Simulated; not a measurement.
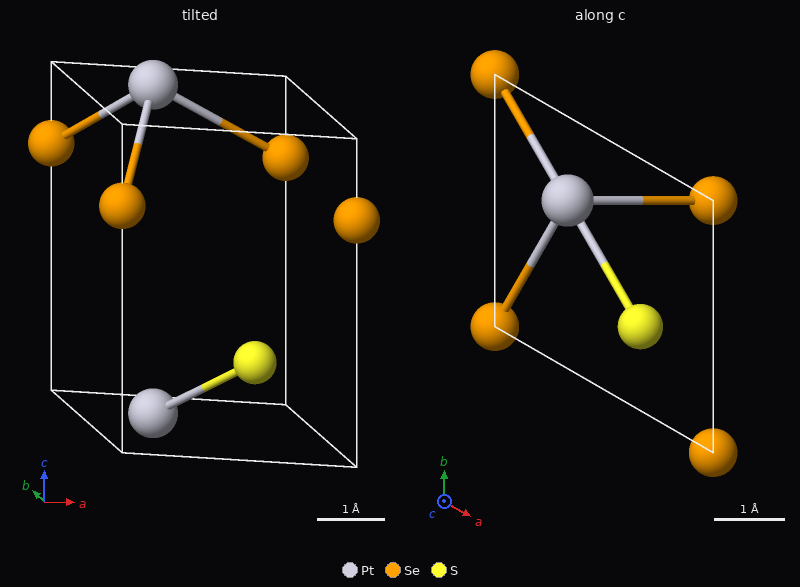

This ball-and-stick model is shown slightly off an axis and along the c axis. The lines enclose the conventional unit cell; boundary atoms appear with their images.

PtSeS, space group P3m1 (No. 156), a = 3.642 Å, b = 3.642 Å, c = 5.172 Å, α = 90.00°, β = 90.00°, γ = 120.00°. Origin of the cell: a structure listed in the Materials Project. Earlier steps of the study may have refined or changed the cell and positions. An electronic-structure calculation with the program was run on it.

This one geometry was computed with an electronic-structure code (DFT, plane waves, PAW) at three levels of theory: r2SCAN, PBE and HSE06.

Which level gives the highest pressure at this volume, and what does that say about its equilibrium volume?

Answer. Highest: PBE (3.7 GPa), which points to the largest equilibrium volume. Lowest, with the smallest volume: HSE06 (-0.8 GPa). Levels within 0.5 GPa of each other can't be told apart.

How does the band gap change with the level of theory?

Answer. PBE: a gap of 0.09 eV, indirect; r2SCAN: a gap of 0.24 eV, indirect; HSE06: a gap of 0.53 eV, indirect.

Collect the results in a table.

Answer.
| level | cutoff (eV) | k-mesh of the run's cell | gap (eV) | pressure (GPa) |
| --- | --- | --- | --- | --- |
| r2SCAN | 500 | 12×12×6 | 0.24 | 1.3 |
| PBE | 420 | 12×12×6 | 0.09 | 3.7 |
| HSE06 | 420 | 6×6×4 | 0.53 | -0.8 |

Gaps are taken on the k-mesh, the band path or extra points of each run.

Wall times with 3 atoms in the input: PBE single point, 5.7 s; r2SCAN single point, 12 s; HSE06 single point, 1.8 min. They ran on 4 threads of Intel Xeon at 2.7 GHz. Launch command: `dft run input.yaml --threads 4 --pin off --max-ram 4608MiB --backend cpu --events-out ev --progress --plain --runs-dir out`. Each time covers all that its run computed. The hosts were shared with other jobs. The program was a development build.
